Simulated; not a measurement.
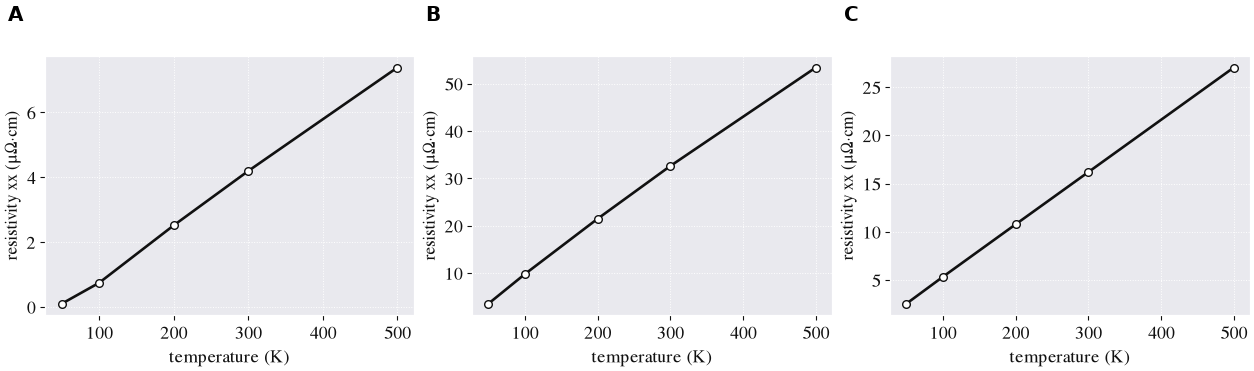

Each panel shows the resistivity xx against temperature for one of these solids: Rb, Im-3m (No. 229), 91.5 Å³/atom; TiOs, Pm-3m (No. 221), 14.8 Å³/atom; YTl, Pm-3m (No. 221), 27.6 Å³/atom.

Computed with an electronic-structure code: plane-wave density functional theory, PAW datasets, Methfessel-Paxton smearing 0.2 eV: resistivity and Hall coefficient from the Boltzmann equation with scattering by harmonic phonons alone, displaced supercell. Level: PBE, no spin polarisation.

Question: Match the panels to the solids.

Answer: A is TiOs (resistivity xx from 0.098 μΩ·cm to 7.381 μΩ·cm); B is YTl (resistivity xx from 3.5 μΩ·cm to 53.4 μΩ·cm); C is Rb (resistivity xx from 2.5 μΩ·cm to 27.0 μΩ·cm).

For Rb, limits of the calculation: not converged in the fine mesh; small supercell, couplings not converged in it.

For TiOs, limits of the calculation: no spin-orbit coupling, which matters for these elements; not converged in the fine mesh; small supercell, couplings not converged in it.

For YTl, limits of the calculation: no spin-orbit coupling, which matters for these elements; not converged in the fine mesh; small supercell, couplings not converged in it.

Cost: 3 timed runs behind this (PBE phonon) took 35 s to 1.8 min of wall time each, on 8 threads of Arm Neoverse V1 or Arm Neoverse V2. Launch command: `dft run input.yaml --threads 8 --pin off --max-ram 15360MiB --backend cpu --events-out ev --progress --plain --runs-dir out`. The hosts were shared, so the times are rough. The program was a development build.
